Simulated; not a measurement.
**A series of single points on Mo$_{2}$N**

System: Mo$_{2}$N (R-3m, 3 atoms in the cell).
Method: Kohn-Sham DFT of a periodic cell, r2SCAN, built-in PAW, no spin polarisation.

The 6 runs differ only in the geometry, by an even scaling of the cell at fixed fractional positions. The structure derives from a Materials Project entry.

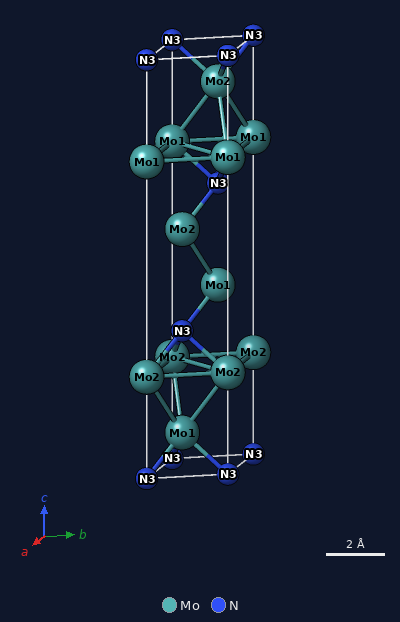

Figure 1. The structure of run 4 (ball-and-stick view of the cell 3 times as large as that of the calculation, set on its symmetry axes, seen slightly off an axis; atoms are numbered from 1 in the order of the input).

## Input of run 4
```yaml
crystal:
  lattice:
    - [1.4407811828, 0.8318354037, 5.0020960731]
    - [-1.4407811828, 0.8318354037, 5.0020960731]
    - [0.0, -1.6636708075, 5.0020960731]
  atoms:
    - { symbol: Mo, position: [0.75710852, 0.75710852, 0.75710852] }
    - { symbol: Mo, position: [0.24289148, 0.24289148, 0.24289148] }
    - { symbol: "N", position: [0.0, 0.0, 0.0] }
hamiltonian:
  xc: r2scan
  pseudopotentials: { kind: paw }
kpoints:
  mp_grid: { grid: [11, 11, 11] }
scf:
  occupations: { method: fermi_dirac, width: 0.05 }
output:
  forces: true
  stress: true
  eigenvalues: true
```

Command:
```bash
dft run input.yaml --threads 2 --pin off --max-ram 5632MiB --backend cpu --events-out ev --progress --plain --runs-dir out
```

Run 3 differs from it as follows:
```diff
-    - [1.4407811828, 0.8318354037, 5.0020960731]
-    - [-1.4407811828, 0.8318354037, 5.0020960731]
-    - [0.0, -1.6636708075, 5.0020960731]
+    - [1.4311112191, 0.8262524475, 4.968523947]
+    - [-1.4311112191, 0.8262524475, 4.968523947]
+    - [0.0, -1.6525048952, 4.968523947]
```

## Results, with one run withheld

```tsv
run	volume per atom (Å³)	free energy per atom, from the lowest run given (meV)	pressure (GPa)
1	11.271	44.71	22.12
2	11.510	18.11	13.58
3	11.750	?	?
4	11.990	0.00	−0.96
5	12.230	6.15	−7.14
6	12.470	21.06	−12.69
```

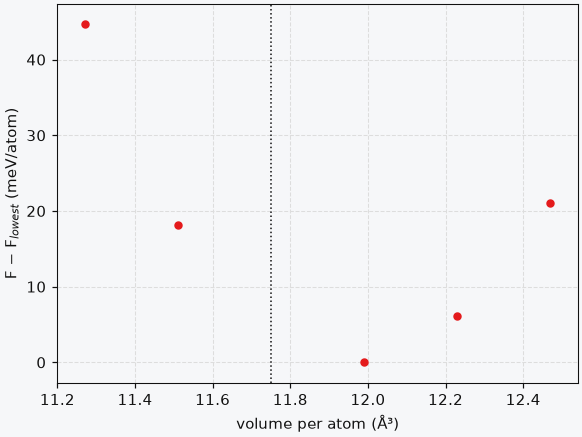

Figure 2. Free energy per atom of the runs given; the dotted line marks run 3.

What should run 3 give?

A cubic polynomial in V^(−2/3) (the Birch–Murnaghan form), fitted to the 5 runs given, misses them by at most 0.01 meV per atom. With x = V^(−2/3) − 0.19207 Å⁻², it reads F = 0.36659 + 1210.2 x + 7.5929e+05 x² + 1.0991e+06 x³ (meV per atom). At run 3 it gives 3.59 meV per atom, and the run itself gives 3.62. The slope of the fit gives a pressure −dF/dV of 5.91 GPa there, and the run prints 5.92 GPa. The fit has its minimum at 11.954 Å³ per atom, where V d²F/dV² gives 330 GPa. Cell shape and fractional positions are held, so this is the stiffness under even scaling; the relaxed bulk modulus wasn't computed.

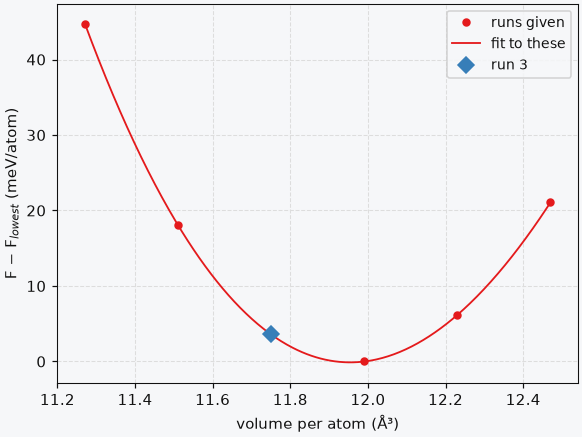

Figure 3. The fit and the withheld run.

## Output, shortened to warnings, some set-up lines, iterations and results (run 3)
```
Basis set: ecut = 500 eV, 889 PW (Γ), FFT grids on a1−a3, a2−a3, a3, exchange–correlation on 96×96×160 points (64 copies of the dense FFT grid, shifted against one another)
Symmetry: 12 space group operations
k-points: 146 of 1331
Initial density: superposition of atomic densities (neutral atoms: chi_scale 0, normalization atom), corrected by the library's trained network
[...]
SCF iter   1: F=—  HF=-10320.843911 eV  |F-HF|=—  |Δ(HF+E_count)|=         —  Δρ=1.41e-2  dr2=5.07e-2  dr2_τ=1.26e-1  ethr=1.77e-3  ⟨swp⟩=5.8  Hψ=13778  notcnv=0
SCF iter   2: F=—  HF=-10320.912187 eV  |F-HF|=—  |Δ(HF+E_count)|=   6.83e-2  Δρ=8.53e-3  dr2=1.63e-2  dr2_τ=1.44e-3  ethr=1.54e-4  ⟨swp⟩=2.0  Hψ=6058  notcnv=0  defer=2
SCF iter   3: F=—  HF=-10320.916247 eV  |F-HF|=—  |Δ(HF+E_count)|=   4.06e-3  Δρ=3.31e-3  dr2=4.97e-3  dr2_τ=8.10e-4  ethr=4.93e-5  ⟨swp⟩=2.2  Hψ=5047  notcnv=0  defer=2
SCF iter   4: F=—  HF=-10320.916404 eV  |F-HF|=—  |Δ(HF+E_count)|=   1.58e-4  Δρ=8.59e-4  dr2=5.58e-4  dr2_τ=1.71e-5  ethr=1.51e-5  ⟨swp⟩=2.3  Hψ=4057  notcnv=0  defer=2
SCF iter   5: F=—  HF=-10320.916358 eV  |F-HF|=—  |Δ(HF+E_count)|=   4.60e-5  Δρ=2.56e-4  dr2=2.45e-5  dr2_τ=1.35e-6  ethr=1.69e-6  ⟨swp⟩=2.0  Hψ=4042  notcnv=0  defer=2
SCF iter   6: F=—  HF=-10320.916358 eV  |F-HF|=—  |Δ(HF+E_count)|=   3.45e-7  Δρ=5.17e-5  dr2=8.68e-7  dr2_τ=4.92e-8  ethr=7.44e-8  ⟨swp⟩=2.0  Hψ=4344  notcnv=0  defer=2
SCF iter   7: F=-10320.916358 eV  HF=-10320.916358 eV  |F-HF|=7.09e-9  |Δ(HF+E_count)|=   4.33e-7  Δρ=1.16e-5  dr2=4.01e-8  dr2_τ=2.08e-9  ethr=3.03e-10  ⟨swp⟩=6.1  Hψ=14009  …
SCF 1 converged in 7 iterations: F = -10320.916358 eV  dr2 = 4.01e-8
SCF converged after 7 iterations
Free energy (F): -10320.916358 eV
Harris-Foulkes:  -10320.916358 eV  (|F-HF|=7.09e-9)
Internal energy: -10320.904041 eV  (E = F + TS)
E sigma→0 (E₀):  -10320.910200 eV
Entropy (-TS):   -0.012317 eV (-4.106 meV/atom)
Fermi energy:    21.233348 eV
--- Per-component energies (eV) ---
  E_band       = -89.913152
  E_kinetic    = 1015.742849
  E_local      = -1639.138864  (includes V_loc(G=0)·N_el)
  E_nonlocal   = 329.478687
  E_hartree    = 536.144677
  E_xc         = -418.059323
  E_vxc        = -598.547416  (∫ρ·V_xc dr)
  E_paw        = -6563.114067  (= ΣΔE_a)
  E_vpaw       = -308.251841  (= ΣTr[D̂ρ^β])
  E_aug_tail   = 0.000012  (compensation charges beyond the density's cutoff)
  E_vtau       = 38.514870  (kinetic-family band-sum trace: ∫τ·v_τ [+ j·A + Jᵃ·Aᵃ] dr)
  E_ewald      = -3581.486041
  E_core_change = -0.471972  (= ΣΔE_core)
  E_smearing   = -0.012317  (= −TS)
  E_closure    = 0.000000  (closes the sum)
  Σ components = -10320.916358   (vs F -10320.916358, Δ=0.00e0)
--- Forces (eV/Å), atoms counted from 1 ---
  atom   1  Mo    -0.00000000    -0.00000000     0.11843222
  atom   2  Mo     0.00000000     0.00000000    -0.11843222
  atom   3  N     -0.00000000    -0.00000000     0.00000000
  max |Σ_I F_I| component: 2.78e-17 eV/Å
--- Stress (GPa, compression-positive) ---
        6.238800       0.000000      -0.000000
        0.000000       6.238800       0.000000
       -0.000000       0.000000       5.283504
  P = ⅓ Tr σ = 5.9204 GPa (59.204 kbar)
```

Notes: The cell holds an odd number of electrons but the run has no spin polarisation.

Timing: 6 timed runs behind this (r2SCAN single point; inputs of 3 atoms) took 11 to 12 s of wall time each (median 11 s), on 2 threads of Intel Xeon at 2.5 GHz (Skylake/Cascade Lake). The hosts were shared with other jobs. The program was a development build.
